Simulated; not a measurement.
**Cd2S: density, localisation and related maps**

```yaml
crystal:
  lattice:
    - [3.93607, 0.00000, 0.00000]
    - [-1.96804, 3.40874, 0.00000]
    - [0.00000, 0.00000, 5.77020]
  atoms:
    - { symbol: Cd, position: [0.33333, 0.66667, 0.93272] }
    - { symbol: Cd, position: [0.66667, 0.33333, 0.57874] }
    - { symbol: S, position: [0.33333, 0.66667, 0.36570] }
```

Space group P3m1; a cell that goes back to a database of computed crystals (as listed there, or changed since), not necessarily the ambient phase; computed pressure about −4 GPa in this cell.

Level of theory: Kohn-Sham DFT of a periodic cell, LDA, built-in PAW.

Core electrons are frozen (PAW), and the valence fields are smoothed inside the atomic spheres.

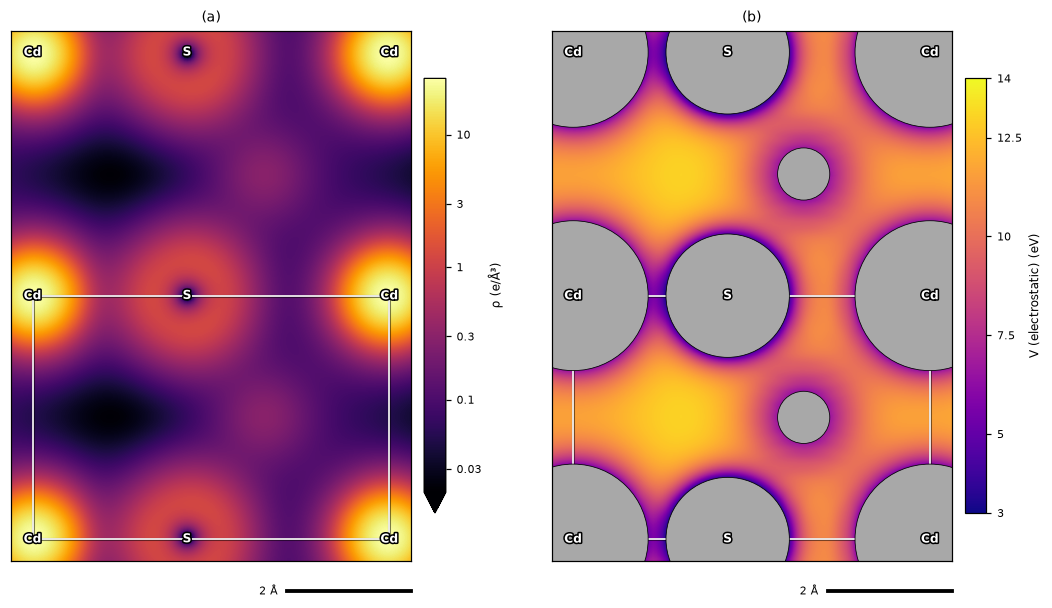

Figure 1. (a) valence charge density (pseudo); (b) electrostatic potential energy of an electron on the (11̄0) plane of the conventional cell. Grey discs cover the atomic cores in the potential map.

### What does the map show?

- Atoms in the plane: Cd and S.
- Cd–S (2.50 Å): ρ is about 0.45 e/Å³ halfway.
- Between the atoms the lowest density in this plane is 0.02 e/Å³.
- Outside the cores the potential energy rises away from the atoms and is highest about 2.1 Å from the nearest atoms; its zero is arbitrary.

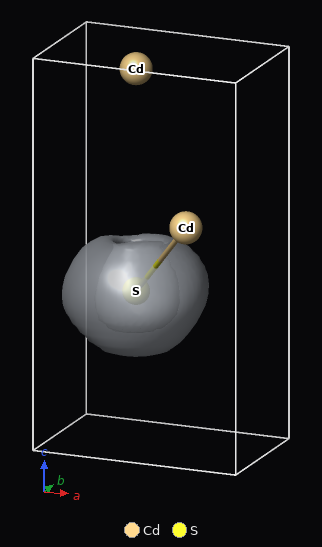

Figure 2. Isosurface of the electron localisation function at 0.8 (grey), seen slightly off an axis. Only the valence region is drawn (cores and ρ < 0.01 e/Å³ removed). Sticks mark near contacts.

### Where are the electrons localised?

The ELF exceeds this value in one region wrapped around S (its valence shell), counted in one cell of 3 atoms. Regions shared between cells count once. Profiles from the grid: Cd–S (2.50 Å): the ELF peaks at about 0.85 in the valence shell of S, 0.8 Å from its nucleus, and is about 0.35 at the midpoint. Cd–S (2.58 Å): the ELF peaks at about 0.90 in the valence shell of S, 0.8 Å from its nucleus, and drops to about 0.15 between the two atoms.

Cost: the LDA single point behind this (3 atoms in its input) took 2.2 s on 2 threads of Intel Xeon 6975P-C (Granite Rapids), with a peak memory of 0.45 GiB. Launch command: `dft run input.yaml --threads 2 --pin off --max-ram 5632MiB --backend cpu --events-out ev --progress --plain --runs-dir out`. The host was shared, so the time is rough. The program was a development build.
